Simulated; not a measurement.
TlI, space group Pm-3m (No. 221), a = 4.065 Å, b = 4.065 Å, c = 4.065 Å, α = 90.00°, β = 90.00°, γ = 90.00°

| site | Wyckoff | x | y | z |
| --- | --- | --- | --- | --- |
| Tl | 1a | 0.0000 | 0.0000 | 0.0000 |
| I | 1b | 0.5000 | 0.5000 | 0.5000 |

Origin: coordinates from a relaxation with DFT, LDA, PAW with the program's default frozen-core files, scalar-relativistic.

> Describe the coordination of Tl.

TlI8: an essentially ideal cube (coordination number 8, S = 0.00; next best hexagonal bipyramid, S = 8.4). Bonds: 8 × Tl–I 3.52 Å. The next neighbour, not counted, lies at 4.06 Å.

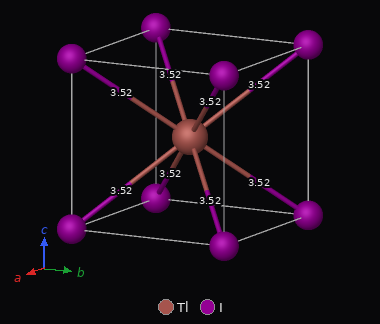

The polyhedron about Tl. Shape measures S are computed against regular polyhedra or, for capped shapes, the nearer of the equal-edge and equal-bond forms.

The run behind this (2 atoms in its input) took 10 s on one thread of Arm Neoverse V2. The host was shared, and the program was a development build.
